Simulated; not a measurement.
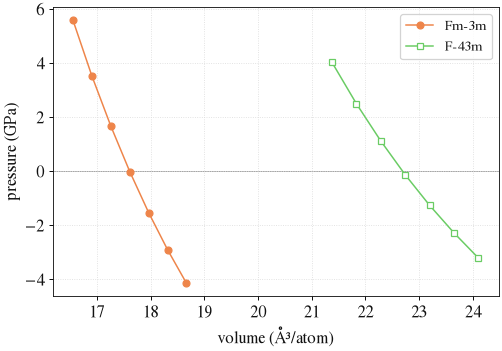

Method: plane-wave DFT, no spin polarisation; energies at scaled volumes of the given cell, shape and fractions fixed, counted from the fit's minimum, third-order Birch-Murnaghan fit. Level: r2SCAN.

- occupations: Fermi–Dirac
- smearing width: 0.05 eV
- potentials: built-in PAW
- wave cutoff: 500 eV
- density cutoff: 2000 eV

Pressure against volume, with one curve for each structure, for MgS.

Settings that differ: Fm-3m: k mesh 9×9×9; F-43m: k mesh 8×8×8.

The fitted equilibrium volumes, smallest first, are Fm-3m 17.607, F-43m 22.689 Å³/atom. The fitted bulk moduli, smallest first, are F-43m 59.9, Fm-3m 79.8 GPa. For Fm-3m, the pressure falls from 5.58 GPa at volume 16.55 Å³/atom to −4.14 GPa at 18.67 Å³/atom, and changes sign near 17.61 Å³/atom. For F-43m, the pressure falls from 4.03 GPa at volume 21.38 Å³/atom to −3.21 GPa at 24.10 Å³/atom, and changes sign near 22.69 Å³/atom.

Of two timed runs behind this (r2SCAN equation of state; inputs of 2 atoms), the shorter needed 18 s of wall time and the longer 77 s, on 2 threads of Arm Neoverse N1 or Intel Xeon at 2.5 GHz (Skylake/Cascade Lake). The hosts were shared, and the program was a development build.
